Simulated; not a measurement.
```
Ta Se
1.0
     3.42473    0.00000    0.00000
    -1.71237    2.96591    0.00000
     0.00000    0.00000   24.88352
Ta Se
4 8
Cartesian
  1.7124 0.9886 6.2639
  1.7124 0.9886 18.6196
  0.0000 1.9773 0.0000
  1.7124 0.9886 12.4418
  0.0000 0.0000 7.9366
  0.0000 0.0000 16.9469
  0.0000 1.9773 10.7634
  0.0000 1.9773 14.1202
  0.0000 0.0000 4.5798
  1.7124 0.9886 23.2029
  0.0000 0.0000 20.3037
  1.7124 0.9886 1.6806
```

Space group P-6m2; a cell that goes back to a database of computed crystals (as listed there, or changed since), not necessarily the ambient phase; the program warned that a starting moment wasn't kept; spin-polarised, but the moments vanished.

The calculation used DFT PBE+D3(BJ), scalar-relativistic, plane waves, PAW.

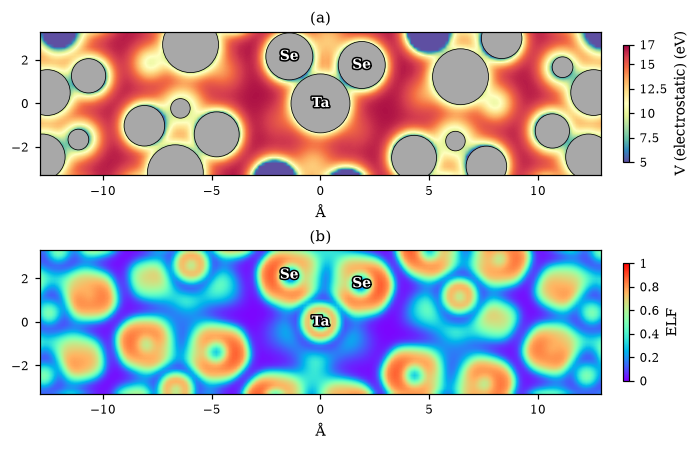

TaSe2. (a) electrostatic potential energy of an electron; (b) ELF on the (111) plane of the conventional cell. Grey discs cover the atomic cores in the potential map.

### Interpret the plot.

- The plane passes through Ta and Se nuclei.
- Atoms just off the plane (Ta, 0.4 Å away and Se, 0.3 Å away) can leave unmarked features too.
- Ta–Se (2.60 Å): the ELF is about 0.50 at the midpoint.
- The features right at Ta lie inside the PAW spheres, where the map follows smoothed inner orbitals and isn't to be read closely.
- Outside the cores the potential energy rises away from the atoms and is highest about 2.2 Å from the nearest atoms; its zero is arbitrary.

### Does the calculation give a band gap?

It has no gap at the Fermi level in this calculation; for some compounds with open d or f shells that is a failure of the functional, or of the magnetic order tried, and not a property.

Time and hardware: the PBE+D3(BJ) cell relaxation behind this (12 atoms in its input) took 4.8 min on 8 threads (processor not recorded). Launch command: `dft run input.yaml --threads 8 --pin off --max-ram 22528MiB --backend cpu --events-out ev --progress --plain --runs-dir out`. The program was a development build.
